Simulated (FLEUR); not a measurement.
**A series of single points on HfTe$_{2}$**

System: HfTe$_{2}$ (P-3m1, 3 atoms in the cell).
Method: Kohn-Sham DFT of a periodic cell, PBEsol, all-electron, no spin polarisation (FLEUR MaX-R8.1 (later development tree)).

The 7 runs differ only in the geometry, by an even scaling of the cell at fixed fractional positions. The structure derives from a Materials Project entry.

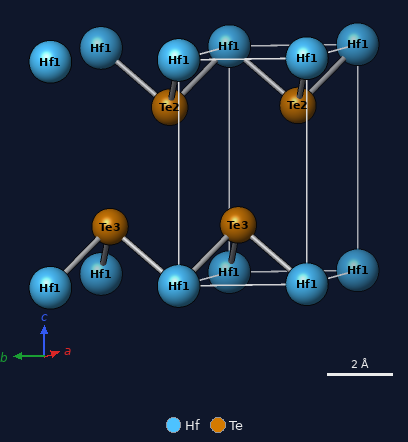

Figure 1. The structure of run 4 (ball-and-stick view of the cell of the calculation, repeated 1 × 2 × 1, seen at an oblique angle; atoms are numbered from 1 in the order of the input). An atom can appear more than once, as a periodic image.

### Input of run 4
```
<?xml version="1.0" encoding="UTF-8" standalone="no"?>
<fleurInput fleurInputVersion="0.39">
   <comment>
      HfTe2                                                                                               
   </comment>
   <calculationSetup>
      <cutoffs Kmax="4.34" Gmax="13.4" GmaxXC="13.4" numbands="0"/>
      <scfLoop itmax="60" minDistance="0.00001" maxIterBroyd="15" imix="Anderson" alpha="0.05" precondParam="0.0" spinf="2.0" sdNocoIR="T"/>
      <coreElectrons ctail="T" frcor="F" kcrel="0" coretail_lmax="0"/>
      <xcFunctional name="PBEs" relativisticCorrections="F"/>
      <magnetism jspins="1"/>
      <soc l_soc="F" theta="0.0" phi="0.0" spav="F"/>
      <expertModes spex="0" secvar="F"/>
      <geometryOptimization l_f="F" forcealpha="1.0" forcemix="BFGS" epsdisp="0.00001" epsforce="0.00001"/>
      <ldaU l_linMix="F" mixParam="0.05" spinf="1.0"/>
   </calculationSetup>
   <cell>
      <bzIntegration valenceElectrons="70.0" mode="hist" fermiSmearingEnergy="0.00183747">
         <kPointListSelection listName="default-1"/>
         <!-- k-points included here -->
         <xi:include xmlns:xi="http://www.w3.org/2001/XInclude" href="kpts.xml"> </xi:include>
      </bzIntegration>
      <!-- symmetry operations included here -->
      <xi:include xmlns:xi="http://www.w3.org/2001/XInclude" href="sym.xml"> </xi:include>
      <bulkLattice scale="1.0">
         <bravaisMatrix>
            <row-1>    7.5445428676583282     0.0000000000000000     0.0000000000000000</row-1>
            <row-2>   -3.7722714339236507     6.5337657833995895     0.0000000000000000</row-2>
            <row-3>    0.0000000000000000     0.0000000000000000    13.2892395307498532</row-3>
         </bravaisMatrix>
      </bulkLattice>
   </cell>
   <atomSpecies>
      <species name="Hafnium (Hf)" element="Hf" atomicNumber="72">
         <mtSphere radius="2.64" gridPoints="879" logIncrement="0.015"/>
         <atomicCutoffs lmax="10" lnonsphr="10"/>
         <electronConfig flipSpins="F">
            <coreConfig>(1s1/2) (2s1/2) (2p1/2) (2p3/2) (3s1/2) (3p1/2) (3p3/2) (4s1/2) (3d3/2) (3d5/2) (4p1/2) (4p3/2) (4d3/2) (4d5/2)</coreConfig>
            <valenceConfig>(5s1/2) (5p1/2) (5p3/2) (6s1/2) (4f5/2) (4f7/2) (5d3/2) (5d5/2)</valenceConfig>
            <stateOccupation state="(5d3/2)" spinUp="0.400000" spinDown="0.400000"/>
            <stateOccupation state="(5d5/2)" spinUp="0.600000" spinDown="0.600000"/>
         </electronConfig>
         <energyParameters s="6" p="6" d="5" f="4"/>
         <lo type="SCLO" l="0" n="5" eDeriv="0"/>
         <lo type="SCLO" l="1" n="5" eDeriv="0"/>
         <lo type="SCLO" l="2" n="5" eDeriv="2"/>
         <lo type="SCLO" l="3" n="4" eDeriv="2"/>
      </species>
      <species name="Tellurium (Te)" element="Te" atomicNumber="52">
         <mtSphere radius="2.26" gridPoints="771" logIncrement="0.017"/>
         <atomicCutoffs lmax="9" lnonsphr="9"/>
         <electronConfig flipSpins="F">
            <coreConfig>(1s1/2) (2s1/2) (2p1/2) (2p3/2) (3s1/2) (3p1/2) (3p3/2) (4s1/2) (3d3/2) (3d5/2)</coreConfig>
            <valenceConfig>(4p1/2) (4p3/2) (5s1/2) (4d3/2) (4d5/2) (5p1/2) (5p3/2)</valenceConfig>
            <stateOccupation state="(5p1/2)" spinUp="0.666667" spinDown="0.666667"/>
            <stateOccupation state="(5p3/2)" spinUp="1.333333" spinDown="1.333333"/>
         </electronConfig>
         <energyParameters s="5" p="5" d="5" f="4"/>
         <lo type="SCLO" l="1" n="4" eDeriv="0"/>
         <lo type="SCLO" l="1" n="4" eDeriv="1"/>
         <lo type="SCLO" l="2" n="4" eDeriv="0"/>
         <lo type="SCLO" l="2" n="4" eDeriv="1"/>
         <lo type="SCLO" l="0" n="5" eDeriv="2"/>
         <lo type="SCLO" l="3" n="4" eDeriv="2"/>
      </species>
   </atomSpecies>
   <atomGroups>
      <atomGroup species="Hafnium (Hf)">
         <relPos label="                   1">.0000000000 .0000000000 .0000000000</relPos>
         <force calculate="T" relaxXYZ="TTT"/>
      </atomGroup>
      <atomGroup species="Tellurium (Te)">
         <relPos label="                   2">-1.000/3.000 1.000/3.000 -.2473006500</relPos>
         <relPos label="                   3">1.000/3.000 -1.000/3.000 .2473006500</relPos>
         <force calculate="T" relaxXYZ="TTT"/>
      </atomGroup>
   </atomGroups>
   <output dos="F" band="F" slice="F">
      <checks vchk="F" cdinf="F"/>
      <bandDOS minEnergy="-.5*Htr" maxEnergy="0.5*Htr" sigma="0.015" storeEVData="T"/>
      <vacuumDOS vacdos="F" integ="F" star="F" nstars="0" locx1="0.0" locy1="0.0" locx2="0.0" locy2="0.0" nstm="0" tworkf="0.0"/>
      <unfoldingBand unfoldBand="F" supercellX="1" supercellY="1" supercellZ="1"/>
      <plotting iplot="0" polar="F">
         <plot TwoD="T" vec1="  1.0  0.0  0.0" vec2="  0.0  1.0  0.0" vec3="  0.0  0.0  1.0" zero="  0.0  0.0  0.0" file="plot"/>
      </plotting>
      <chargeDensitySlicing numkpt="0" minEigenval="0.0" maxEigenval="0.0" nnne="0" pallst="F"/>
      <specialOutput eonly="F"/>
      <moessbauerParams electricFieldGradient="T" isomerShift="T" coreHyperfine="T" valenceHyperfine="T"/>
      <magneticCircularDichroism mcd="F" energyLo="-10.0" energyUp="0.0"/>
   </output>
  <!-- We include the file relax.xml here to enable relaxations (see documentation) -->
  <xi:include xmlns:xi="http://www.w3.org/2001/XInclude" href="relax.xml"> <xi:fallback/> </xi:include>
</fleurInput>
```

Command:
```bash
inpgen -f crystal.txt -profile fastHighL; mpirun -n 4 fleur_MPI -pe_per_kpt 1
```

Run 2 has the same physical settings and fractional positions; its lattice vectors (Å) are:
```
   3.938442    0.000000    0.000000
  -1.969221    3.410791    0.000000
   0.000000    0.000000    6.937319
```

### Results, with one run withheld

| run | volume per atom (Å³) | free energy per atom, from the lowest run given (meV) |
| --- | --- | --- |
| 1 | 30.416 | 3.84 |
| 2 | 31.063 | ? |
| 3 | 31.711 | 0.00 |
| 4 | 32.358 | 5.73 |
| 5 | 33.005 | 15.97 |
| 6 | 33.652 | 30.11 |
| 7 | 34.299 | 47.92 |

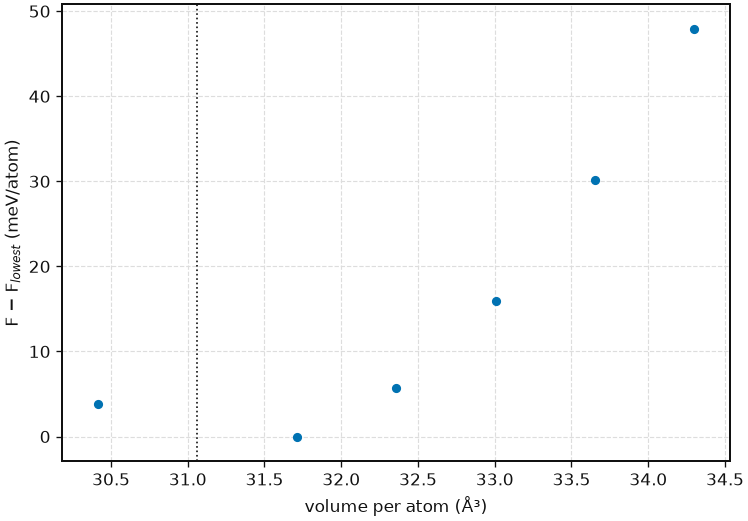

Figure 2. Free energy per atom of the runs given; the dotted line marks run 2.

Fit the runs given and predict run 2.

A cubic polynomial in V^(−2/3) (the Birch–Murnaghan form), fitted to the 6 runs given, misses them by at most 0.03 meV per atom. With x = V^(−2/3) − 0.09813 Å⁻², it reads F = 8.0588 − 7086.2 x + 1.3635e+06 x² + 7.5213e+05 x³ (meV per atom). At run 2 it gives −0.83 meV per atom, and the run itself gives −0.81. The fit has its minimum at 31.283 Å³ per atom, where V d²F/dV² gives 63.2 GPa. Cell shape and fractional positions are held, so this is the stiffness under even scaling; the relaxed bulk modulus wasn't computed and can be far lower in a crystal of layers, chains or molecules like this one.

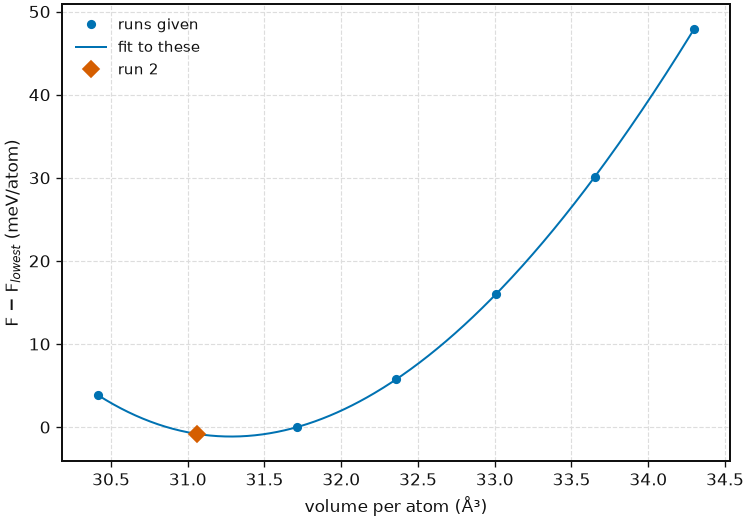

Figure 3. The fit and the withheld run.

### Output (run 2)
```
Welcome to FLEUR        (www.flapw.de)
      MaX-Release 8.1          (www.max-centre.eu)

 ========== k-point set info ==========
 Selected k-point list: default-1
 k-point list type: mesh
 8 x 8 x 4
 Number of k points: 35

 ------------Calculation Setup---------------------------
 Number of MPI-tasks      :            4
 Number of PE/node        :            4
 Using exactly            1  PE per kpt
 Number of OMP-threads    :            1
 Using exactly            1  PE per kpt
 Using exactly            1  PE per kpt
 Using exactly            1  PE per kpt
 k-points in parallel     :            4
 pe's per k-point         :            1
 No of k-point loops      :            8
 Info/Warning             : your k-point parallelism is not fully load-balanced
 Eigenvalue solver        :       lapack
 Number of basis functions:         1010
 Approximate size of matrices (H+S) per k-point:         0.015 GB
 --------------------------------------------------------

 Iteration:     1   Distance:       7.14446212 me/bohr^3

 Iteration:     2   Distance:       6.54418328 me/bohr^3

 Iteration:     3   Distance:       3.58457313 me/bohr^3

 Iteration:     4   Distance:       1.32164051 me/bohr^3

 Iteration:     5   Distance:       1.12421017 me/bohr^3

 Iteration:     6   Distance:       0.35655072 me/bohr^3

 Iteration:     7   Distance:       0.26810230 me/bohr^3

 Iteration:     8   Distance:       0.21259263 me/bohr^3

 Iteration:     9   Distance:       0.04199627 me/bohr^3

 Iteration:    10   Distance:       0.03424631 me/bohr^3

 Iteration:    11   Distance:       0.00566821 me/bohr^3

 Iteration:    12   Distance:       0.00349367 me/bohr^3

 Iteration:    13   Distance:       0.00107018 me/bohr^3

 Iteration:    14   Distance:       0.00012787 me/bohr^3

 Iteration:    15   Distance:       0.00016501 me/bohr^3

 Iteration:    16   Distance:       0.00012786 me/bohr^3

 Iteration:    17   Distance:       0.00006764 me/bohr^3

 Iteration:    18   Distance:       0.00003028 me/bohr^3

 Iteration:    19   Distance:       0.00000589 me/bohr^3

 ********************************************************************
 Run finished successfully
 Stop message:
   all done
 ********************************************************************
```

Notes: Spin–orbit coupling is left out, which matters for Hf.

Wall times with 3 atoms in the input: PBEsol equation of state (6 runs), 45 to 56 s each; PBEsol single point, 51 s. They ran on 4 MPI ranks of Intel Xeon 6975P-C (Granite Rapids). The times give a sense of scale, and aren't a controlled comparison. The hosts were shared with other jobs, which can slow a run.
